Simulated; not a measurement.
# Geometry relaxation, with input and output: LiVO2

- system: LiVO2 (4 atoms in the cell)
- method: DFT PBEsol, scalar-relativistic, plane waves, PAW, no spin polarisation

The structure derives from an entry of the Crystallography Open Database. It belongs to a series of runs on one base structure; here: volume × 0.97, shape and atoms relaxed. Figures and captions count atoms from 1; the log counts them from 0 in places.

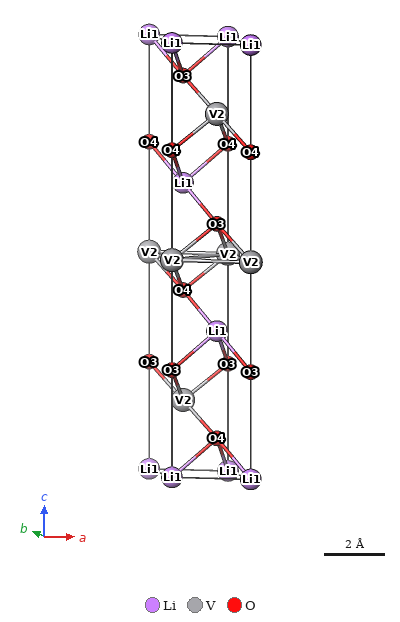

Fig. 1: The input geometry (ball-and-stick view of the cell 3 times as large as that of the calculation, set on its symmetry axes, seen slightly off an axis; atoms are numbered from 1 in the order of the input). An atom can appear more than once, as a periodic image.

### Input
```yaml
crystal:
  lattice:
    - [1.366815171, 0.7891311069, 4.909003752]
    - [-1.366815171, 0.7891311069, 4.909003752]
    - [0.0, -1.5782622139, 4.909003752]
  atoms:
    - { symbol: Li, position: [0.0, 0.0, 0.0] }
    - { symbol: V, position: [0.5, 0.5, 0.5] }
    - { symbol: O, position: [0.2468735913, 0.2468735913, 0.2468735913] }
    - { symbol: O, position: [0.7531264087, 0.7531264087, 0.7531264087] }
basis:
  ecutwfc: 420
kpoints:
  mp_grid: { grid: [18, 18, 18] }
hamiltonian:
  xc: pbesol
scf:
  occupations: { method: gaussian, width: 0.1 }
output:
  forces: true
  stress: true
  eigenvalues: true
relax:
  adjacent_minimum: "off"
  f_tol: 0.01
  max_steps: 30
  cell: { stress_tol: 0.1, fix: [volume] }
```

Run as:
```bash
dft run input.yaml --threads 1 --pin off --max-ram 2560MiB --backend cpu --events-out ev --progress --plain --runs-dir out
```

### What the program printed
```
basis.fft_grid_basis auto: the FFT boxes are laid along the combinations [[1, 0, -1], [0, 1, -1], [0, 0, 1]] of the cell's own vectors, 2.734, 2.734 and 5.156 Å long. The dense box has 20×20×36 points. Along the cell's own vectors, as sized, it would have 36×36×36, 3.24 times as many. Of the 12 symmetry operations that the crystal satisfies within crystal.symmetry.tolerance (time reversal apart; of a slab, those that keep its plane) the dense box along the cell's own vectors carries 12, and the one as laid loses 8 of those. basis.fft_grid_basis: typed keeps the cell's own vectors: state it where this run's energies or levels are differenced outside the engine with another run's, or held beside a run that keeps those vectors.
Engine: dft, aarch64-unknown-linux-gnu
Pseudopotentials: kind: paw
Pseudopotential: Li, paw, valence charge 3, recommended cutoff 420 eV (normal), Li.paw
Pseudopotential: V, paw, valence charge 13, recommended cutoff 420 eV (normal), V.paw
Pseudopotential: O, paw, valence charge 6, recommended cutoff 420 eV (normal), O.paw
Functional definition: PBEsol
  exchange = pbesol_x
  correlation = pbesol_c
Crystal: 4 atoms, lattice volume = 31.769 Å³
Basis set: ecut = 420 eV, 623 PW (Γ), FFT grids on a1−a3, a2−a3, a3, exchange–correlation on 40×40×72 points (8 copies of the dense FFT grid, shifted against one another)
Bands: 18, of which v1, the nominal top of the filled ones, is band 14 counted from 1 (13 counted from 0)
Symmetry: 12 space group operations
Space group: R-3m (ITA 166), of the structure as read, at distance tolerance 3.2e-5 Å
k-points: 580 of 5832
Non-local potential: Li, projectors of the file, l = 0: 3, l = 1: 2, l = 2: 1
Non-local potential: V, projectors of the file, l = 0: 3, l = 1: 2, l = 2: 3, l = 3: 1
Non-local potential: O, projectors of the file, l = 0: 2, l = 1: 2, l = 2: 1
PAW form: soft (Blöchl's): semilocal exchange-correlation on the pseudo side does not see the compensation charge
PAW frozen core: V, regenerated for the run's functional, and the local potential with it (the file was generated under x = pbe(κ = 0.804, μ = 0.2195149727645171), c = pbe(β = 0.06672455060314922))
PAW frozen core: O, regenerated for the run's functional, and the local potential with it (the file was generated under x = pbe(κ = 0.804, μ = 0.2195149727645171), c = pbe(β = 0.06672455060314922))
PAW one-centre angular grid: Li, 110 points (default); XC on 64 Gauss nodes
PAW one-centre angular grid: V, 590 points (default); XC on 64 Gauss nodes
PAW one-centre angular grid: O, 110 points (default); XC on 64 Gauss nodes
Initial density: superposition of atomic densities (neutral atoms: chi_scale 0, normalization atom), corrected by the library's trained network
Initial wavefunctions: pseudopotential atomic-orbital guess
Functional: x = pbesol(κ = 0.804, μ = 0.12345679012345678), c = pbesol(β = 0.046)
SCF iter   1: F=—  HF=-4214.098610 eV  |F-HF|=—  |Δ(HF+E_count)|=         —  Δρ=1.93e-2  dr2=1.01e-1  ethr=1.77e-3  ⟨swp⟩=4.3  Hψ=41207  notcnv=0
preconditioner: auto → none  [metal: Δε(μ)=0.002 eV  Ē_g=10.313 eV  σ=0.100 eV  W_gap=0.01  n_scr=4 (ndim 8)  ℏωp=28.0 eV  f_vac=0.000  D(μ)=2.04/eV (n_scr^D=28)  sad-step TF]
SCF iter   2: F=—  HF=-4214.082007 eV  |F-HF|=—  |Δ(HF+E_count)|=   1.66e-2  Δρ=9.31e-3  dr2=3.14e-2  ethr=3.60e-4  ⟨swp⟩=2.0  Hψ=17242  notcnv=0  defer=4
SCF iter   3: F=—  HF=-4214.077087 eV  |F-HF|=—  |Δ(HF+E_count)|=   4.92e-3  Δρ=2.03e-3  dr2=1.42e-3  ethr=1.12e-4  ⟨swp⟩=1.5  Hψ=12354  notcnv=0  defer=4
SCF iter   4: F=—  HF=-4214.076925 eV  |F-HF|=—  |Δ(HF+E_count)|=   1.61e-4  Δρ=5.44e-4  dr2=5.64e-5  ethr=5.06e-6  ⟨swp⟩=2.0  Hψ=14821  notcnv=0  defer=4
SCF iter   5: F=—  HF=-4214.076895 eV  |F-HF|=—  |Δ(HF+E_count)|=   3.05e-5  Δρ=1.15e-4  dr2=2.67e-6  ethr=2.02e-7  ⟨swp⟩=2.0  Hψ=15495  notcnv=0  defer=4
SCF iter   6: F=-4214.076894 eV  HF=-4214.076894 eV  |F-HF|=2.76e-8  |Δ(HF+E_count)|=   4.35e-7  Δρ=1.89e-5  dr2=4.48e-8  ethr=3.57e-10  ⟨swp⟩=3.2  Hψ=43173  notcnv=0
SCF 1 converged in 6 iterations: F = -4214.076894 eV  dr2 = 4.48e-8
  greatest PAW one-centre occupation: 1.000 electrons in one spin orbital (limit 2), on the Li atom at site 0 (counted from 0), in its partial waves of l = 0
relax step   1: F+E_penalty+E_count = -4214.07689435 eV  Δ(F+E_penalty+E_count) = +0.000e0 eV  max|allowed force component| = 3.903e-1 eV/Å  Δτ_max = 0.0000 Å  P = +7.208 GPa  Ω = 31.769 Å³  fix = [volume]  reactions: volume +7.208 GPa  (6 SCF iters, dr2 threshold 1.00e-7 eV, accepted)
Initial density: handed on by an earlier stage of this run
Initial wavefunctions: those handed on with the density
iter 1 solved again at ethr=1.10e-6 eV; its pass at ethr=3.10e-3 eV (dr2=3.07e-4 eV) is discarded
SCF iter   1: F=—  HF=-4214.082334 eV  |F-HF|=—  |Δ(HF+E_count)|=         —  Δρ=1.38e-3  dr2=3.06e-4  ethr=1.10e-6  ⟨swp⟩=2.0  Hψ=46002  notcnv=0
preconditioner: auto → none  [metal: Δε(μ)=0.000 eV  Ē_g=10.362 eV  σ=0.100 eV  W_gap=0.00  n_scr=4 (ndim 8)  ℏωp=28.0 eV  f_vac=0.000  D(μ)=2.08/eV (n_scr^D=28)]
SCF iter   2: F=—  HF=-4214.082233 eV  |F-HF|=—  |Δ(HF+E_count)|=   1.01e-4  Δρ=4.16e-4  dr2=1.42e-5  ethr=1.09e-6  ⟨swp⟩=2.0  Hψ=15714  notcnv=0
SCF iter   3: F=—  HF=-4214.082234 eV  |F-HF|=—  |Δ(HF+E_count)|=   1.17e-6  Δρ=2.19e-4  dr2=2.66e-6  ethr=5.06e-8  ⟨swp⟩=2.0  Hψ=14396  notcnv=0
iter 4 did not close the SCF: its close was put off for the readings that it lacked (scf_convergence_deferred on its scf_iter line)
SCF iter   4: F=-4214.082235 eV  HF=-4214.082235 eV  |F-HF|=1.46e-7  |Δ(HF+E_count)|=   1.56e-6  Δρ=5.08e-5  dr2=3.34e-7  ethr=9.48e-9  ⟨swp⟩=1.9  Hψ=17532  notcnv=0
iter 5 did not close the SCF: its close was put off for the readings that it lacked (scf_convergence_deferred on its scf_iter line)
SCF iter   5: F=-4214.082235 eV  HF=-4214.082235 eV  |F-HF|=2.49e-9  |Δ(HF+E_count)|=   3.00e-8  Δρ=4.76e-6  dr2=5.20e-9  ethr=1.19e-9  ⟨swp⟩=2.3  Hψ=15917  notcnv=0
SCF iter   6: F=-4214.082235 eV  HF=-4214.082235 eV  |F-HF|=1.33e-10  |Δ(HF+E_count)|=  1.78e-10  Δρ=1.16e-6  dr2=2.71e-10  ethr=1.86e-11  ⟨swp⟩=1.0  Hψ=27803  notcnv=0
SCF 2 converged in 6 iterations: F = -4214.082235 eV  dr2 = 2.71e-10
relax step   2: F+E_penalty+E_count = -4214.08223533 eV  Δ(F+E_penalty+E_count) = -5.341e-3 eV  max|allowed force component| = 1.722e-1 eV/Å  Δτ_max = 0.0096 Å  P = +5.951 GPa  Ω = 31.769 Å³  energy of the carried Pulay correction = +5.567e-17 eV  fix = [volume]  reactions: volume +5.951 GPa  (6 SCF iters, dr2 threshold 4.00e-7 eV, accepted)
iter 1 solved again at ethr=6.95e-7 eV; its pass at ethr=3.10e-3 eV (dr2=1.95e-4 eV) is discarded
SCF iter   1: F=—  HF=-4214.083597 eV  |F-HF|=—  |Δ(HF+E_count)|=         —  Δρ=1.13e-3  dr2=1.95e-4  ethr=6.95e-7  ⟨swp⟩=1.0  Hψ=43981  notcnv=0
preconditioner: auto → none  [metal: Δε(μ)=0.001 eV  Ē_g=10.310 eV  σ=0.100 eV  W_gap=0.01  n_scr=4 (ndim 8)  ℏωp=28.0 eV  f_vac=0.000  D(μ)=2.10/eV (n_scr^D=28)]
SCF iter   2: F=—  HF=-4214.083526 eV  |F-HF|=—  |Δ(HF+E_count)|=   7.11e-5  Δρ=3.51e-4  dr2=8.90e-6  ethr=6.95e-7  ⟨swp⟩=2.0  Hψ=15713  notcnv=0
SCF iter   3: F=—  HF=-4214.083526 eV  |F-HF|=—  |Δ(HF+E_count)|=   8.40e-7  Δρ=1.78e-4  dr2=1.65e-6  ethr=3.18e-8  ⟨swp⟩=2.1  Hψ=14994  notcnv=0
SCF iter   4: F=—  HF=-4214.083527 eV  |F-HF|=—  |Δ(HF+E_count)|=   8.12e-7  Δρ=7.50e-5  dr2=5.75e-7  ethr=5.90e-9  ⟨swp⟩=2.0  Hψ=14204  notcnv=0
iter 5 did not close the SCF: its close was put off for the readings that it lacked (scf_convergence_deferred on its scf_iter line)
SCF iter   5: F=-4214.083527 eV  HF=-4214.083527 eV  |F-HF|=2.71e-9  |Δ(HF+E_count)|=   1.03e-9  Δρ=1.57e-5  dr2=1.84e-8  ethr=2.05e-9  ⟨swp⟩=2.4  Hψ=16662  notcnv=0
SCF iter   6: F=-4214.083527 eV  HF=-4214.083527 eV  |F-HF|=3.18e-11  |Δ(HF+E_count)|=   5.29e-9  Δρ=2.20e-6  dr2=5.11e-10  ethr=6.56e-11  ⟨swp⟩=1.9  Hψ=26241  notcnv=0
SCF 3 converged in 6 iterations: F = -4214.083527 eV  dr2 = 5.11e-10
relax step   3: F+E_penalty+E_count = -4214.08352730 eV  Δ(F+E_penalty+E_count) = -1.292e-3 eV  max|allowed force component| = 3.558e-3 eV/Å  Δτ_max = 0.0074 Å  P = +5.011 GPa  Ω = 31.769 Å³  fix = [volume]  reactions: volume +5.011 GPa  (6 SCF iters, dr2 threshold 4.00e-7 eV, accepted)
Initial wavefunctions: pseudopotential atomic-orbital guess (no wavefunctions were taken with the density)
iter 1 solved again at ethr=3.63e-8 eV; its pass at ethr=3.10e-3 eV (dr2=1.02e-5 eV) is discarded
SCF iter   1: F=—  HF=-4214.083550 eV  |F-HF|=—  |Δ(HF+E_count)|=         —  Δρ=3.53e-5  dr2=1.45e-8  ethr=3.63e-8  ⟨swp⟩=3.0  Hψ=70221  notcnv=0
preconditioner: auto → none  [metal: Δε(μ)=0.002 eV  Ē_g=10.309 eV  σ=0.100 eV  W_gap=0.01  n_scr=4 (ndim 8)  ℏωp=28.0 eV  f_vac=0.000  D(μ)=2.11/eV (n_scr^D=28)]
SCF iter   2: F=—  HF=-4214.083534 eV  |F-HF|=—  |Δ(HF+E_count)|=   1.62e-5  Δρ=1.76e-5  dr2=3.41e-9  ethr=5.18e-11  ⟨swp⟩=2.0  Hψ=17952  notcnv=0
SCF iter   3: F=—  HF=-4214.083534 eV  |F-HF|=—  |Δ(HF+E_count)|=   2.14e-7  Δρ=1.58e-6  dr2=4.98e-10  ethr=1.22e-11  ⟨swp⟩=2.0  Hψ=13993  notcnv=0
iter 4 did not close the SCF: its close was put off for the readings that it lacked (scf_convergence_deferred on its scf_iter line)
SCF iter   4: F=-4214.083534 eV  HF=-4214.083534 eV  |F-HF|=3.82e-11  |Δ(HF+E_count)|=  6.60e-10  Δρ=3.20e-7  dr2=5.74e-12  ethr=1.78e-12  ⟨swp⟩=2.0  Hψ=14501  notcnv=0
iter 5 did not close the SCF: its close was put off for the readings that it lacked (scf_convergence_deferred on its scf_iter line)
SCF iter   5: F=-4214.083534 eV  HF=-4214.083534 eV  |F-HF|=1.82e-12  |Δ(HF+E_count)|=  3.73e-11  Δρ=7.44e-8  dr2=4.69e-13  ethr=1.00e-12  ⟨swp⟩=1.0  Hψ=10440  notcnv=0
iter 6 did not close the SCF: its close was put off for the readings that it lacked (scf_convergence_deferred on its scf_iter line)
SCF iter   6: F=-4214.083534 eV  HF=-4214.083534 eV  |F-HF|=9.09e-13  |Δ(HF+E_count)|=  1.82e-12  Δρ=1.23e-8  dr2=2.79e-14  ethr=1.00e-12  ⟨swp⟩=1.0  Hψ=10440  notcnv=0
iter 7 did not close the SCF: its close was put off for the readings that it lacked (scf_convergence_deferred on its scf_iter line)
SCF iter   7: F=-4214.083534 eV  HF=-4214.083534 eV  |F-HF|=9.09e-13  |Δ(HF+E_count)|=  9.09e-13  Δρ=3.05e-9  dr2=9.38e-16  ethr=1.00e-12  ⟨swp⟩=1.0  Hψ=10440  notcnv=0
SCF iter   8: F=-4214.083534 eV  HF=-4214.083534 eV  |F-HF|=9.09e-13  |Δ(HF+E_count)|=    0.00e0  Δρ=6.32e-10  dr2=3.81e-17  ethr=1.00e-12  ⟨swp⟩=1.0  Hψ=23200  notcnv=0
SCF 4 converged in 8 iterations: F = -4214.083534 eV  dr2 = 3.81e-17
relax step   4: F+E_penalty+E_count = -4214.08353410 eV  Δ(F+E_penalty+E_count) = -6.802e-6 eV  max|allowed force component| = 3.581e-3 eV/Å  Δτ_max = 0.0000 Å  P = +5.012 GPa  Ω = 31.769 Å³  fix = [volume]  reactions: volume +5.012 GPa  stress off target by 1.12e-2 GPa on what of the cell is left free  SCF on the basis re-selected at this cell (its energy is not comparable with the rows above)  (8 SCF iters)
```

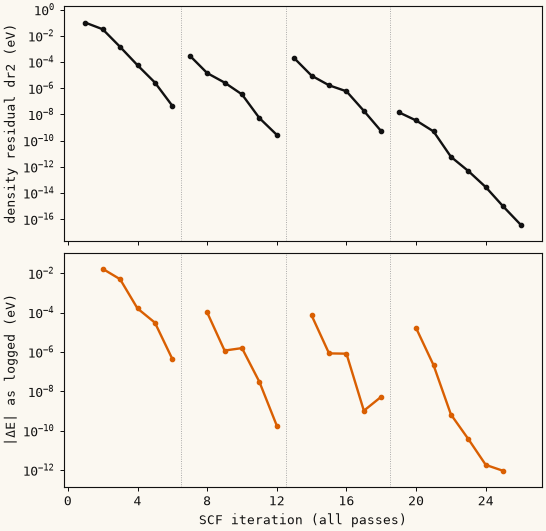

Fig. 2: Convergence of the self-consistent field: density residual dr2 and size of the energy change against the SCF iteration. The dotted lines part the SCF passes of the relaxation: geometry steps, rejected trials and re-solves on a re-selected basis. The passes take 6, 6, 6 and 8 iterations.

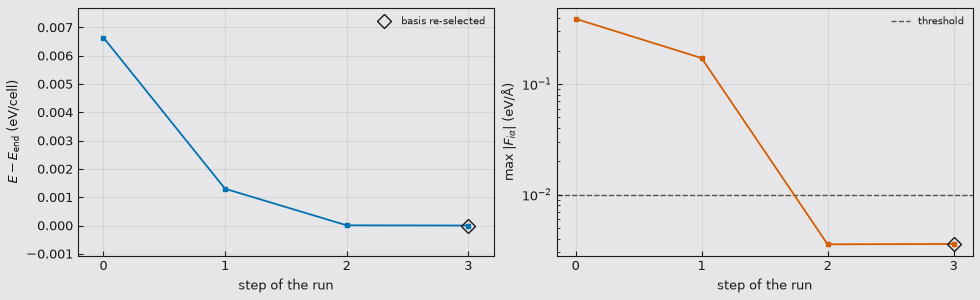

Fig. 3: Progress of the relaxation, step by step (the first geometry is step 0 here and step 1 in the log).

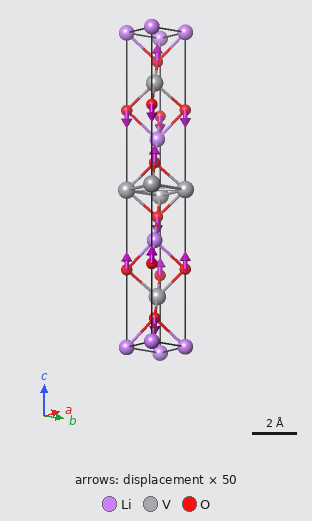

Fig. 4: The starting structure with the displacements as pink arrows, magnified 50 times (ball-and-stick view of the cell 3 times as large as that of the calculation, set on its symmetry axes, seen at an oblique angle). The energy falls by 6.6 meV per cell of the calculation in 2 geometry steps. The largest force component goes from 0.39 to 0.0036 eV/Å. Pressure: 7.21 GPa at the start and 5.01 GPa at the end. The largest moves relative to the cell, 0.017 Å, are those of O3 and O4. V and Li stay in place. The drawn cell changes at constant volume: a = b 2.734 → 2.736 Å (+0.1 %), c 14.727 → 14.705 Å (−0.1 %). Among the contacts that change: Li1–O3 2.028 → 2.017 Å, V2–O3 1.971 → 1.981 Å. The space group stays R-3m (No. 166). A last SCF at the same geometry on a re-selected plane-wave basis shifts the energy by next to nothing (0.0 meV per cell of the calculation). (Atoms are counted from 1 in the order of the input.)

```
basis re-selected at this cell: Δ(F+E_penalty+E_count) = -6.802e-6 eV, ΔP = +0.001 GPa vs the last step (what re-selecting the basis moved, of the pressure what is left beyond the Pulay correction that the steps carried, after the strain that the cell walked since its last selection, with what the two solves' SCF thresholds leave and, on support functions, any second-order correction that the steps lacked; it is no measure of the basis error at this ecutwfc). This SCF's stress stands 1.12e-2 GPa from its target on what of the cell is left free (relax.cell.stress_tol is 1.00e-1 GPa) and its largest allowed force component is 3.58e-3 eV/Å (relax.f_tol is 1.00e-2 eV/Å): within both
SCF converged after 8 iterations
Free energy (F): -4214.083534 eV
Harris-Foulkes:  -4214.083534 eV  (|F-HF|=9.09e-13)
Internal energy: -4214.073006 eV  (E = F + TS)
E sigma→0 (E₀):  -4214.078270 eV
Entropy (-TS):   -0.010528 eV (-2.632 meV/atom)
Fermi energy:    13.061054 eV
--- Per-component energies (eV) ---
  E_band       = -237.570697
  E_kinetic    = 714.321505
  E_local      = -1897.129634  (includes V_loc(G=0)·N_el)
  E_nonlocal   = 18.455182
  E_hartree    = 787.762711
  E_xc         = -288.422347
  E_vxc        = -369.215271  (∫ρ·V_xc dr)
  E_paw        = -1410.370391  (= ΣΔE_a)
  E_vpaw       = -279.533198  (= ΣTr[D̂ρ^β])
  E_aug_tail   = 0.005296  (compensation charges beyond the density's cutoff)
  E_ewald      = -2138.915582
  E_core_change = 0.220255  (= ΣΔE_core)
  E_smearing   = -0.010528  (= −TS)
  E_closure    = 0.000000  (closes the sum)
  Σ components = -4214.083534   (vs F -4214.083534, Δ=0.00e0)
--- Forces (eV/Å), atoms counted from 1 ---
  atom   1  Li     0.00000000     0.00000000     0.00000000
  atom   2  V      0.00000000     0.00000000     0.00000000
  atom   3  O      0.00000000    -0.00000000     0.00358101
  atom   4  O     -0.00000000     0.00000000    -0.00358101
  max |Σ_I F_I| component: 4.34e-19 eV/Å
--- Stress (GPa, compression-positive) ---
        5.006012       0.000000       0.000000
        0.000000       5.006012      -0.000000
        0.000000      -0.000000       5.022764
  P = ⅓ Tr σ = 5.0116 GPa (50.116 kbar)
--- Band table (eV; the first three rows and the last of 580) ---
  k-point 0: bands = ["-51.9897", "-31.7361", "-25.9739", "-25.6867", "-25.6867", "-7.8783", "-6.5227", "4.7262", "7.6125", "7.6125", "9.1829", "9.9571", "9.9571", "12.8900", "12.8900", "12.9796", "15.7657", "15.7657"]
  k-point 1: bands = ["-51.9865", "-31.7344", "-25.9690", "-25.7083", "-25.6912", "-7.8357", "-6.5212", "4.7838", "7.4652", "7.6270", "9.2550", "9.7472", "9.8809", "12.8764", "12.9669", "13.0229", "15.6957", "15.7691"]
  k-point 2: bands = ["-51.9773", "-31.7295", "-25.9546", "-25.7698", "-25.7040", "-7.7121", "-6.5163", "4.9498", "7.1392", "7.6621", "9.1880", "9.3519", "9.6897", "12.7828", "13.1649", "13.1813", "15.5722", "15.7825"]
  k-point 579: bands = ["-51.9897", "-31.7371", "-25.9723", "-25.6868", "-25.6868", "-7.6956", "-6.7747", "5.8328", "7.4857", "7.6601", "7.6601", "9.8702", "9.8702", "12.9121", "12.9121", "13.3231", "15.7610", "15.7610"]
--- Relaxed structure (3 steps of the walk, 3 accepted, 1 SCFs on fresh bases) ---
  F+E_penalty+E_count = -4214.08353410 eV   max|allowed force component| = 3.581e-3 eV/Å   (the final SCF, on the basis selected at the relaxed cell)
  cell:  # Å, volume = 31.7690 Å³
    - [1.3678203180483937, 0.7897114288116371, 4.90179160946812]
    - [-1.3678203180483937, 0.7897114288116371, 4.90179160946812]
    - [-1.5503769500160746e-33, -1.5794228576732008, 4.901791609460077]
  atoms:
    - { symbol: Li, position: [-2.9447989238642845e-20, -2.944798923864274e-20, -2.9447989240708845e-20] }
    - { symbol: V, position: [0.5, 0.5, 0.5] }
    - { symbol: O, position: [0.24802957310600118, 0.24802957310600118, 0.24802957310600118] }
    - { symbol: O, position: [0.7519704268939988, 0.7519704268939988, 0.751970426893999] }
```

### Trajectory as extended XYZ (Å, eV, eV/Å), 4 frames, from step=1 to step=4
```
4
Lattice="1.3668 0.7891 4.9090 -1.3668 0.7891 4.9090 0.0000 -1.5783 4.9090" Properties=species:S:1:pos:R:3:forces:R:3 step=1 energy=-4214.07689 pressure_GPa=7.21
Li    0.0000    0.0000    0.0000    0.0000   0.0000   0.0000
V     0.0000    0.0000    7.3635    0.0000   0.0000   0.0000
O     0.0000    0.0000    3.6357    0.0000   0.0000   0.3903
O     0.0000    0.0000   11.0913    0.0000   0.0000  -0.3903
4
Lattice="1.3678 0.7897 4.9021 -1.3678 0.7897 4.9021 0.0000 -1.5794 4.9021" Properties=species:S:1:pos:R:3:forces:R:3 step=2 energy=-4214.08223 pressure_GPa=5.95
Li    0.0000    0.0000    0.0000    0.0000   0.0000   0.0000
V     0.0000    0.0000    7.3531    0.0000   0.0000   0.0000
O     0.0000    0.0000    3.6402    0.0000   0.0000   0.1722
O     0.0000    0.0000   11.0660    0.0000   0.0000  -0.1722
4
Lattice="1.3678 0.7897 4.9018 -1.3678 0.7897 4.9018 0.0000 -1.5794 4.9018" Properties=species:S:1:pos:R:3:forces:R:3 step=3 energy=-4214.08353 pressure_GPa=5.01
Li    0.0000    0.0000    0.0000    0.0000   0.0000   0.0000
V     0.0000    0.0000    7.3527    0.0000   0.0000   0.0000
O     0.0000    0.0000    3.6474    0.0000   0.0000   0.0036
O     0.0000    0.0000   11.0580    0.0000   0.0000  -0.0036
4
Lattice="1.3678 0.7897 4.9018 -1.3678 0.7897 4.9018 0.0000 -1.5794 4.9018" Properties=species:S:1:pos:R:3:forces:R:3 step=4 energy=-4214.08353 pressure_GPa=5.01
Li    0.0000    0.0000    0.0000    0.0000   0.0000   0.0000
V     0.0000    0.0000    7.3527    0.0000   0.0000   0.0000
O     0.0000    0.0000    3.6474    0.0000   0.0000   0.0036
O     0.0000    0.0000   11.0580    0.0000   0.0000  -0.0036
```

### Key numbers

```json
{"quantity": "outcome", "value": "converged"}
{"quantity": "space group (tolerance 0.01 Å)", "value": "R-3m (166)"}
{"quantity": "electrons treated", "value": "28"}
{"quantity": "free energy", "value": "−4214.0835 eV"}
{"quantity": "Fermi energy", "value": "13.061 eV"}
{"quantity": "gap on the k-point mesh", "value": "none (metallic)"}
{"quantity": "pressure", "value": "5.01 GPa"}
{"quantity": "final volume", "value": "31.77 Å³"}
{"quantity": "largest force (length of the vector) at the end", "value": "0.004 eV/Å"}
{"quantity": "final cell", "value": "a = 5.150 Å, b = 5.150 Å, c = 5.150 Å, α = 30.80°, β = 30.80°, γ = 30.80°"}
{"quantity": "hardware", "value": "1 thread of Arm Neoverse V1, 24 GiB of memory available, shared host"}
{"quantity": "wall time", "value": "82 s"}
{"quantity": "peak memory", "value": "0.57 GiB"}
```

### Remarks

The run has no spin polarisation, so a magnetic state may lie lower. The cell is under a pressure of 5.0 GPa at this level, so it is not at its volume of zero pressure.
